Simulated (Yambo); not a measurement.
System: rocksalt MgO, space group Fm-3m, 2 atoms in the primitive cell; cubic a = 4.194 Å. Starting point: PBEsol, PseudoDojo 0.4.1 SR PBEsol standard, no spin polarisation, no spin-orbit coupling, 6×6×6 k mesh, 1143 eV cutoff, fixed occupations (Yambo 5.3.0). Many-body step: G0W0 with frequency dependence of W plasmon pole, bands in the response 158, bands in the self-energy 158, cutoff of the response matrix 15 Ry and cutoff of exchange and Vxc 84 Ry.

In PBEsol the smallest gap over these k points is 4.79 eV, with direct gaps of 4.79 eV at Γ.

**What does G0W0 give?**

Over the k points that were corrected, the smallest gap goes from 4.79 eV in PBEsol (direct at Γ) to 7.13 eV in G0W0 (direct at Γ), a change of +2.34 eV (+49 %). The quasiparticle weight (renormalisation factor) lies between 0.80 and 0.85 for the top filled and first empty levels.

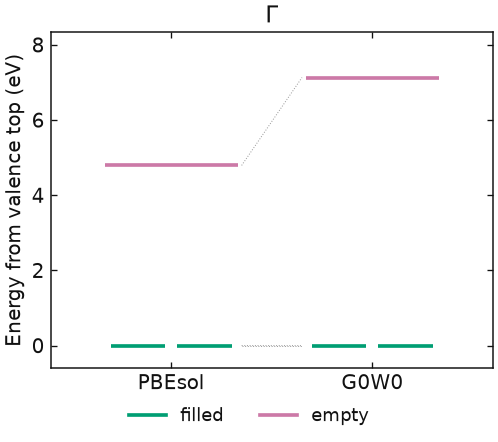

Levels at Γ in PBEsol and in G0W0, each set counted from its own valence top. Only the states that were corrected are drawn, so degenerate partners can be missing.

```
k point  PBEsol direct gap (eV)  G0W0 direct gap (eV)
      Γ                    4.79                  7.13
```

The k mesh is coarse (spacing up to 0.43 Å⁻¹), so the values aren't converged. The cell is a database's computed one. Bands, cutoffs and mesh are finite, so these values aren't at the basis limit.

Timing: the Yambo run behind this (2 atoms in its input) took 5.6 min (wall time) on one thread of AMD EPYC 9R45 (Zen 5). The host was shared with other jobs. The ground-state run before it isn't counted.
